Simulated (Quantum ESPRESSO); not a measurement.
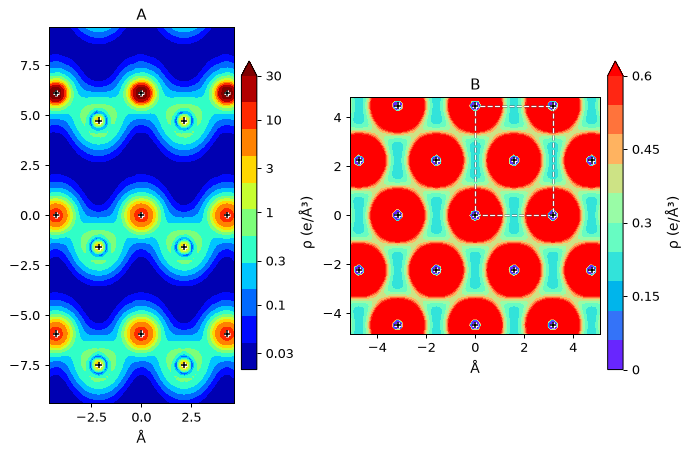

The valence charge density (pseudo) of 2 systems, each on a plane through atoms (crosses mark nuclei in the plane).

All numbers below come from Quantum ESPRESSO, Kohn-Sham DFT of a periodic cell, PBEsol, GBRV 1.5 PBEsol.

System 1: In2GaAs3, the (010) plane of the conventional cell. Space group I-4m2; a structure from a database of computed crystals, not necessarily the ambient phase; computed pressure about −3 GPa in this cell.

System 2: Pt, the (101) plane of the conventional cell. Space group Im-3m; a structure from a database of computed crystals, not necessarily the ambient phase; computed pressure about −12 GPa in this cell.

```cif
data_structure
_symmetry_space_group_name_H-M 'P 1'
_symmetry_Int_Tables_number 1
_cell_length_a 3.1684
_cell_length_b 3.1684
_cell_length_c 3.1684
_cell_angle_alpha 90.000
_cell_angle_beta 90.000
_cell_angle_gamma 90.000
_cell_volume 31.81
loop_
_atom_site_label
_atom_site_type_symbol
_atom_site_fract_x
_atom_site_fract_y
_atom_site_fract_z
_atom_site_occupancy
Pt1 Pt 0.00000 0.00000 0.00000 1
Pt2 Pt 0.50000 0.50000 0.50000 1
```

### Which map belongs to which system?

Panel A is system 1, In2GaAs3: the plane holds In, As and Ga. Ga–As (2.54 Å): ρ is about 0.42 e/Å³ halfway. Panel B is system 2, Pt: the plane holds Pt. Pt–Pt (2.74 Å): ρ is about 0.39 e/Å³ halfway.

Time and hardware: of two timed runs behind this (PBEsol single point), the shorter took 5.9 s of wall time and the longer 30 min, on 2 MPI ranks of Arm Neoverse V2. The hosts were shared, so the times are rough. The version of Quantum ESPRESSO was 7.5.
